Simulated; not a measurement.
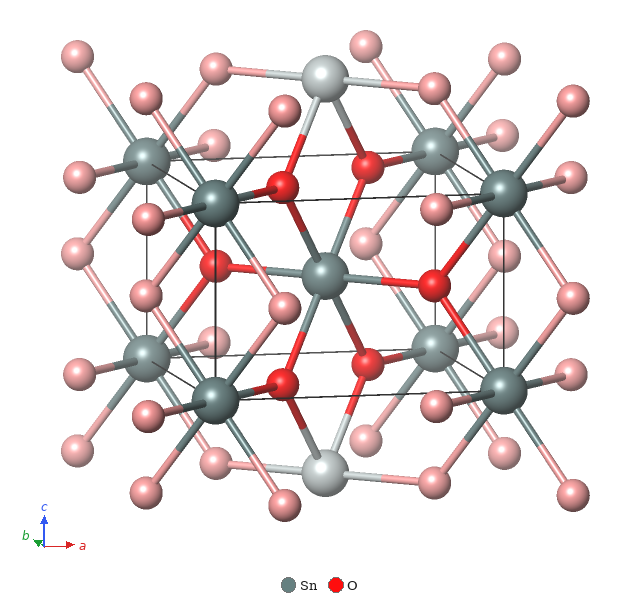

An orthographic ball-and-stick view of the structure, slightly off an axis. The parallelepiped is the conventional unit cell. Outside the box, the atoms bonded to those within are drawn, in fainter colours.

SnO₂, rutile, space group P4_2/mnm (No. 136), a = 4.761 Å, b = 4.761 Å, c = 3.200 Å, α = 90.00°, β = 90.00°, γ = 90.00°. Provenance: a structure listed in the Materials Project. Earlier steps of the study may have refined or changed the cell and positions. A calculation with the program used it as input.

This one geometry was computed with an electronic-structure code (DFT, plane waves, PAW) at five levels of theory: PBE, PBE with spin-orbit coupling, PBE0, HSE06 and r2SCAN. It was relaxed beforehand with r2SCAN.

Which level gives the highest pressure at this volume, and what does that say about its equilibrium volume?

Answer. Highest: PBE (7.7 GPa) and PBE with spin-orbit coupling (7.7 GPa), which points to the largest equilibrium volume. Lowest, with the smallest volume: PBE0 (-1.6 GPa) and HSE06 (-1.4 GPa). Levels within 0.5 GPa of each other can't be told apart.

How does the band gap change with the level of theory?

Answer. PBE: a gap of 1.10 eV, direct; PBE with spin-orbit coupling: a gap of 1.10 eV, direct; r2SCAN: a gap of 1.77 eV, direct; HSE06: a gap of 2.84 eV, direct; PBE0: a gap of 3.56 eV, direct.

Collect the results in a table.

Answer.
| level | cutoff (eV) | k-mesh of the run's cell | gap (eV) | pressure (GPa) |
| --- | --- | --- | --- | --- |
| PBE | 420 | 6×6×8 | 1.10 | 7.7 |
| PBE with spin-orbit coupling | 420 | 6×6×8 | 1.10 | 7.7 |
| PBE0 | 420 | 4×4×4 | 3.56 | -1.6 |
| HSE06 | 420 | 4×4×4 | 2.84 | -1.4 |
| r2SCAN | 500 | 6×6×8 | 1.77 | 0.0 |

Gaps are taken on the k-mesh or band path of each run.

Time and hardware: 5 timed runs behind this (inputs of 6 atoms) took 3.1 to 43 s of wall time each (median 17 s), on 4 threads of Arm Neoverse V1. For example: PBE band structure, 3.1 s; r2SCAN single point, 5.2 s; PBE0 single point, 41 s; HSE06 single point, 43 s. Launch command: `dft run input.yaml --threads 4 --pin off --max-ram 6451MiB --backend cpu --events-out ev --progress --plain --runs-dir out`. Each time covers all that its run computed. The hosts were shared, and the program was a development build.
